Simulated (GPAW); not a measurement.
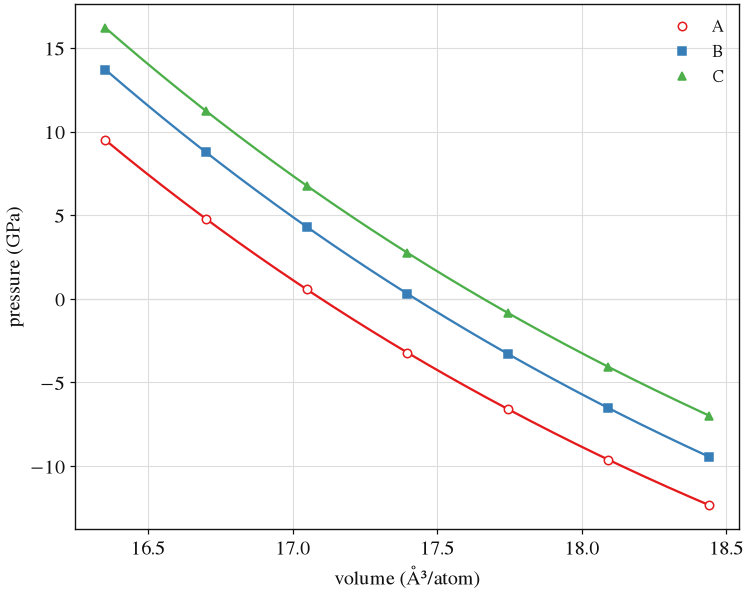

The picture above shows the pressure against volume, with one curve for each functional, for TaAs (space group I4_1md). The labels are replaced by letters. In alphabetical order the cases are: PBE; PBEsol; r2SCAN.

How it was computed, with GPAW 26.7.0: PAW DFT in plane waves, on a grid or in atomic orbitals, no spin polarisation; energies at scaled volumes of the given cell, shape and fractions fixed, counted from the fit's minimum, third-order Birch-Murnaghan fit. All runs: no spin polarisation.

| setting | value |
| --- | --- |
| occupations | Fermi–Dirac |
| smearing width | 0.05 eV |
| wave cutoff | 600 eV |

**Which letter stands for which functional?**

A: PBEsol; B: r2SCAN; C: PBE.

Limits of the calculation: the atomic fractions, and in a volume scan the shape, are frozen while scaling, which makes layered, chain and framework solids too stiff.

Time and hardware: 3 timed runs behind this (inputs of 4 atoms) took 14 to 27 min of wall time each, on 4 MPI ranks of Arm Neoverse V1 or Intel Xeon at 2.5 GHz (Skylake/Cascade Lake). The hosts were shared with other jobs, which can slow a run.
